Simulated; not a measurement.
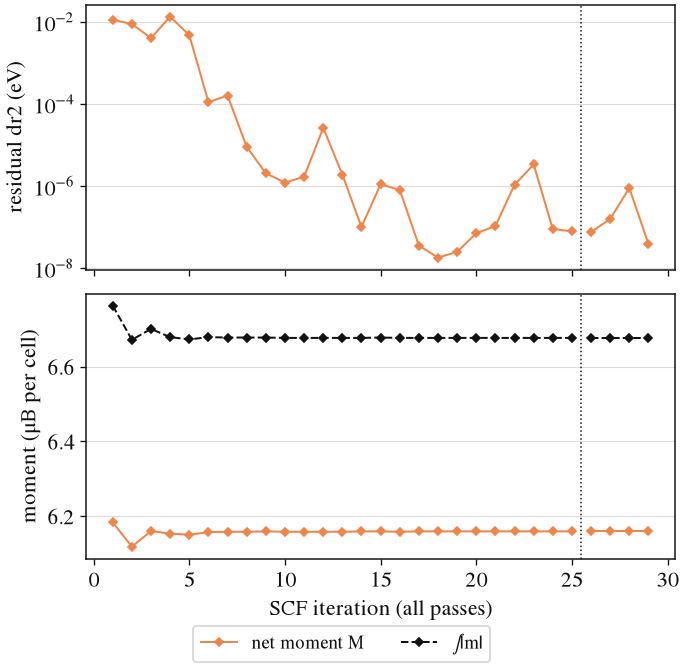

Plot: SCF iterations of a calculation: density residual dr2, magnetic moments. NdBi (Fm-3m, 4 atoms in the cell); DFT, PAW plane waves, PBE; cutoff 420 eV, 6×6×6 k-mesh, Fermi–Dirac smearing of 0.0183 eV, collinear spins. The dotted line parts a first SCF on fewer bands from the closing SCF on all bands, which starts from the first one's density. The run starts from the density of an earlier run. dr2 is the charge part; the magnetisation has a residual of its own.

Converged, in 29 iterations in all. There are 2 passes, of 25 and 4 iterations. In pass 1, the residual falls unevenly and jumps up by a factor of two or more 6 times on the way down. The program keeps the magnetisation out of the quasi-Newton mixer until iteration 11 and then restarts the mixer with it. The state reached needn't be the lowest one. The residual starts near 0.01 and ends near 4 × 10⁻⁸ eV. The net moment stays near 6.2 μB per cell. ∫|m| ends at 6.7 μB.

The run behind this (4 atoms in its input) took 5.5 min on one thread (processor not recorded). The program was a development build.
